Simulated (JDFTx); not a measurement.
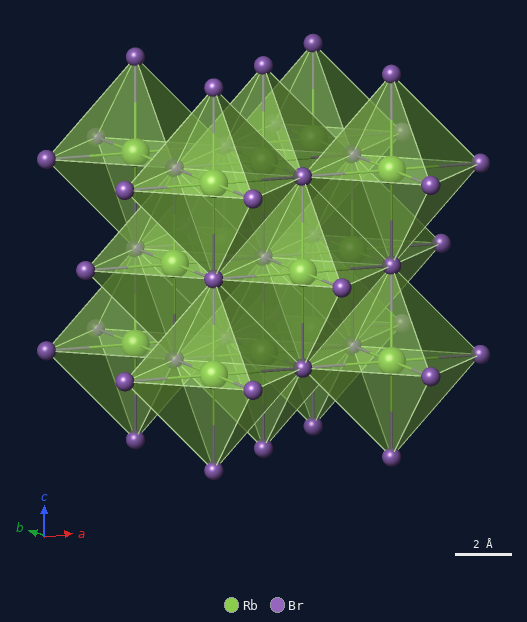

Fig. 1: The input geometry (polyhedral view of the cell 4 times as large as that of the calculation, set on its symmetry axes, seen slightly off an axis; polyhedra are completed across the faces of the cell). An atom can appear more than once, as a periodic image.

# Single-point calculation at one volume of an equation of state of RbBr

RbBr (Fm-3m, 2 atoms in the cell), computed with Kohn-Sham DFT of a periodic cell, LDA, PseudoDojo-SR-LDA-0.4.1-standard, no spin polarisation (JDFTx 1.7.0 (patched build)).

The structure derives from an entry of the Crystallography Open Database. It belongs to a series of runs on one base structure; here: volume scaled by 1.04.

**The program's output**
```
*************** JDFTx 1.7.0 (patched build) ***************

Input parsed successfully to the following command list (including defaults):
[... the input with its defaults ...]

---------- Setting up symmetries ----------

Found 48 point-group symmetries of the bravais lattice
Found 48 space-group symmetries with basis
Applied RMS atom displacement 0 bohrs to make symmetries exact.

---------- Initializing the Grid ----------
R =
[            0      6.56131      6.56131  ]
[      6.56131            0      6.56131  ]
[      6.56131      6.56131            0  ]
unit cell volume = 564.94
G =
[  -0.478805   0.478805   0.478805  ]
[   0.478805  -0.478805   0.478805  ]
[   0.478805   0.478805  -0.478805  ]
Minimum fftbox size, Smin = [  56  56  56  ]
Chosen fftbox size, S = [  56  56  56  ]

---------- Initializing tighter grid for wavefunction operations ----------
R =
[            0      6.56131      6.56131  ]
[      6.56131            0      6.56131  ]
[      6.56131      6.56131            0  ]
unit cell volume = 564.94
G =
[  -0.478805   0.478805   0.478805  ]
[   0.478805  -0.478805   0.478805  ]
[   0.478805   0.478805  -0.478805  ]
Minimum fftbox size, Smin = [  40  40  40  ]
Chosen fftbox size, S = [  40  40  40  ]

---------- Exchange Correlation functional ----------
Initalized Slater LDA exchange.
Initalized Perdew-Wang LDA correlation.

---------- Setting up pseudopotentials ----------
Width of ionic core gaussian charges (only for fluid interactions / plotting) set to 0

Reading pseudopotential file 'pseudo/Rb.upf':
  'Rb' pseudopotential, 'SLA  PW   NOGX NOGC' functional
  Generated using ONCVPSP code by D. R. Hamann
  9 valence electrons, 3 orbitals, 6 projectors, 1001 radial grid points, with lMax = 2
    4S    l: 0   occupation:  2.0   eigenvalue: -1.174891
    4P    l: 1   occupation:  6.0   eigenvalue: -0.589196
    5S    l: 0   occupation:  1.0   eigenvalue: -0.086836
  WARNING: large normalization error in atomic orbital 2s (integral: 0.980017).
  Core radius for overlap checks: 1.88 bohrs.

Reading pseudopotential file 'pseudo/Br.upf':
  'Br' pseudopotential, 'SLA  PW   NOGX NOGC' functional
  Generated using ONCVPSP code by D. R. Hamann
  7 valence electrons, 2 orbitals, 6 projectors, 1001 radial grid points, with lMax = 2
    4S    l: 0   occupation:  2.0   eigenvalue: -0.746748
    4P    l: 1   occupation:  5.0   eigenvalue: -0.294086
  Core radius for overlap checks: 1.88 bohrs.

Initialized 2 species with 2 total atoms.

Folded 1 k-points by 7x7x7 to 343 k-points.

---------- Setting up k-points, bands, fillings ----------
Reduced to 20 k-points under symmetry.
Computing the number of bands and number of electrons
Calculating initial fillings.
nElectrons:  16.000000   nBands: 14   nStates: 20

----- Setting up reduced wavefunction bases (one per k-point) -----
average nbasis = 2785.216 , ideal nbasis = 2784.391

---------- Setting up ewald sum ----------
Optimum gaussian width for ewald sums = 2.980035 bohr.
Real space sum over 1331 unit cells with max indices [  5  5  5  ]
Reciprocal space sum over 2197 terms with max indices [  6  6  6  ]

---------- Allocating electronic variables ----------
Initializing wave functions:  linear combination of atomic orbitals
Note: number of bands (14) exceeds available atomic orbitals (9)
Rb pseudo-atom occupations:   s ( 2 1 )  p ( 6 )
Br pseudo-atom occupations:   s ( 2 )  p ( 5 )
	FillingsUpdate:  mu: +0.146665010  nElectrons: 16.000000
LCAOMinimize: Iter:   0  F: -38.1217952255770740  |grad|_K:  2.706e-03  alpha:  1.000e+00
	FillingsUpdate:  mu: +0.137448223  nElectrons: 16.000000
LCAOMinimize: Iter:   1  F: -38.1330671313683496  |grad|_K:  2.964e-05  alpha:  6.939e-01  linmin:  2.942e-01  cgtest: -6.758e-01
	FillingsUpdate:  mu: +0.137422892  nElectrons: 16.000000
LCAOMinimize: Iter:   2  F: -38.1330677079265499  |grad|_K:  2.477e-05  alpha:  7.446e-01  linmin:  1.103e-04  cgtest:  7.951e-01
	FillingsUpdate:  mu: +0.137465611  nElectrons: 16.000000
LCAOMinimize: Iter:   3  F: -38.1330685012025370  |grad|_K:  8.356e-07  alpha:  6.599e-01  linmin: -3.409e-03  cgtest: -9.969e-03
LCAOMinimize: Converged (|Delta F|<1.000000e-06 for 2 iters).

-------- Electronic minimization -----------
Will mix electronic density at each iteration.
	FillingsUpdate:  mu: +0.137465611  nElectrons: 16.000000
	FillingsUpdate:  mu: +0.100000000  nElectrons: 16.000000
SCF: Cycle:  0   F: -38.147234553178954   dF: -1.417e-02   |Residual|: 8.213e-02   |deigs|: 1.579e-01
	FillingsUpdate:  mu: +0.100000000  nElectrons: 16.000000
SCF: Cycle:  1   F: -38.161076118640366   dF: -1.384e-02   |Residual|: 2.298e-02   |deigs|: 1.832e-02
	FillingsUpdate:  mu: +0.100000000  nElectrons: 16.000000
SCF: Cycle:  2   F: -38.162606433963710   dF: -1.530e-03   |Residual|: 5.542e-03   |deigs|: 5.931e-03
	FillingsUpdate:  mu: +0.100000000  nElectrons: 16.000000
SCF: Cycle:  3   F: -38.162624442237913   dF: -1.801e-05   |Residual|: 8.725e-04   |deigs|: 1.072e-03
	FillingsUpdate:  mu: +0.100000000  nElectrons: 16.000000
SCF: Cycle:  4   F: -38.162625839241215   dF: -1.397e-06   |Residual|: 4.405e-04   |deigs|: 2.384e-04
	FillingsUpdate:  mu: +0.100000000  nElectrons: 16.000000
SCF: Cycle:  5   F: -38.162626201749973   dF: -3.625e-07   |Residual|: 6.293e-05   |deigs|: 1.849e-04
	FillingsUpdate:  mu: +0.100000000  nElectrons: 16.000000
SCF: Cycle:  6   F: -38.162626301824176   dF: -1.001e-07   |Residual|: 2.108e-05   |deigs|: 1.338e-04
	FillingsUpdate:  mu: +0.100000000  nElectrons: 16.000000
SCF: Cycle:  7   F: -38.162626339592300   dF: -3.777e-08   |Residual|: 9.081e-06   |deigs|: 1.656e-04
	FillingsUpdate:  mu: +0.100000000  nElectrons: 16.000000
SCF: Cycle:  8   F: -38.162626350003443   dF: -1.041e-08   |Residual|: 5.167e-06   |deigs|: 9.714e-05
	FillingsUpdate:  mu: +0.100000000  nElectrons: 16.000000
SCF: Cycle:  9   F: -38.162626354813803   dF: -4.810e-09   |Residual|: 1.273e-06   |deigs|: 2.174e-04
	FillingsUpdate:  mu: +0.100000000  nElectrons: 16.000000
SCF: Cycle: 10   F: -38.162626355918341   dF: -1.105e-09   |Residual|: 7.903e-07   |deigs|: 1.385e-04
	FillingsUpdate:  mu: +0.100000000  nElectrons: 16.000000
SCF: Cycle: 11   F: -38.162626356556331   dF: -6.380e-10   |Residual|: 2.466e-07   |deigs|: 9.660e-05
	FillingsUpdate:  mu: +0.100000000  nElectrons: 16.000000
SCF: Cycle: 12   F: -38.162626356677443   dF: -1.211e-10   |Residual|: 7.226e-08   |deigs|: 7.417e-05
SCF: Converged (|Delta E|<1.000000e-09 for 2 iters).

Setting wave functions to eigenvectors of Hamiltonian

# Stress tensor in Cartesian coordinates [Eh/a0^3]:
[  5.70473e-05            0            0  ]
[            0  5.70473e-05            0  ]
[            0            0  5.70473e-05  ]

# Ionic positions in lattice coordinates:
ion Rb   0.000000000000000   0.000000000000000   0.000000000000000 1
ion Br   0.500000000000000   0.500000000000000   0.500000000000000 1

# Forces in Cartesian coordinates:
force Rb   0.000000000000000   0.000000000000000  -0.000000000000000 1
force Br  -0.000000000000000  -0.000000000000000   0.000000000000000 1

# Energy components:
   Eewald =      -27.9417557428179961
       EH =        7.5510863014031377
     Eloc =      -23.1750015635068429
      Enl =        1.1019011906551024
      Exc =      -12.2132021017742840
 Exc_core =        4.8555589093735874
       KE =       11.6587866499898496
-------------------------------------
     Etot =      -38.1626263566774426
       TS =        0.0000000000000000
-------------------------------------
        F =      -38.1626263566774426

IonicMinimize: Iter:   0  F: -38.162626356677443  |grad|_K:  1.086e-41
IonicMinimize: Converged (|grad|_K<1.000000e-04).

#--- Lowdin population analysis ---
# oxidation-state Rb +0.723
# oxidation-state Br -0.665

Dumping 'run.eigStats' ...
	eMin: -0.871668 at state 0 ( [ +0.000000 +0.000000 +0.000000 ] spin 0 )
	HOMO: +0.026302 at state 0 ( [ +0.000000 +0.000000 +0.000000 ] spin 0 )
	mu  : +0.100000
	LUMO: +0.168113 at state 0 ( [ +0.000000 +0.000000 +0.000000 ] spin 0 )
	eMax: +0.419945 at state 13 ( [ +0.000000 +0.285714 -0.285714 ] spin 0 )
	HOMO-LUMO gap: +0.141811
	Optical gap  : +0.141811 at state 0 ( [ +0.000000 +0.000000 +0.000000 ] spin 0 )
Done!
```

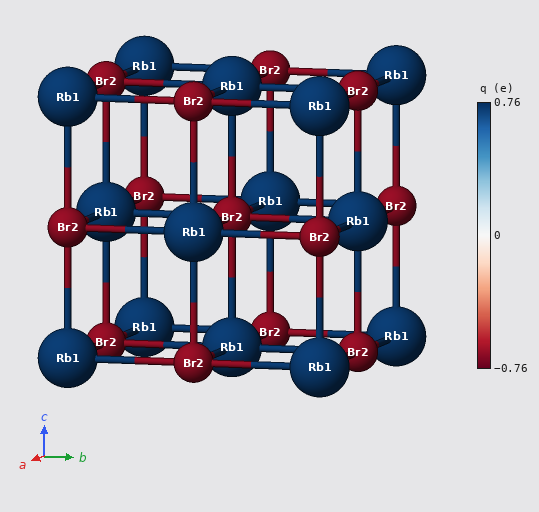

Fig. 2: Löwdin charges, as the colour of each atom (ball-and-stick view of the cell 4 times as large as that of the calculation, set on its symmetry axes, seen slightly off an axis; atoms are numbered from 1 in the order of the input). By element: Rb +0.72 and Br −0.67 e.

The run was set up as follows.

**Input**
```
lattice \
    0.0000000000     3.4720972769     3.4720972769 \
    3.4720972769     0.0000000000     3.4720972769 \
    3.4720972769     3.4720972769     0.0000000000
latt-scale 1.889726124626 1.889726124626 1.889726124626
coords-type Lattice
ion Rb     0.0000000000     0.0000000000     0.0000000000 1
ion Br     0.5000000000     0.5000000000     0.5000000000 1

ion-species pseudo/Rb.upf
ion-species pseudo/Br.upf
elec-cutoff 22 176
elec-ex-corr lda-PW
kpoint-folding 7 7 7
elec-smearing Fermi 0.0018374661
elec-n-bands 14
electronic-SCF nIterations 100 energyDiffThreshold 1e-09
electronic-minimize nIterations 30 energyDiffThreshold 1e-7
forces-output-coords Cartesian

dump-name run.$VAR
dump End Ecomponents EigStats BandEigs Kpoints Forces Stress
```

Command:
```bash
jdftx -c 1 -i RbBr.in -o RbBr.out
```

**Summary**

```json
{"quantity": "outcome", "value": "converged"}
{"quantity": "space group (tolerance 0.01 Å)", "value": "Fm-3m (225)"}
{"quantity": "electrons treated", "value": "16"}
{"quantity": "free energy", "value": "−1038.4580 eV"}
{"quantity": "gap on the k-point mesh", "value": "3.86 eV"}
{"quantity": "pressure", "value": "−1.68 GPa"}
{"quantity": "largest force (length of the vector)", "value": "under 0.001 eV/Å"}
{"quantity": "hardware", "value": "1 thread of Intel Xeon (Granite Rapids), 32 GiB of memory available, shared host"}
{"quantity": "wall time", "value": "19 s"}
{"quantity": "peak memory", "value": "0.1 GiB"}
```

Notes on the run: WARNING: large normalization error in atomic orbital 2s (integral: 0.980017).
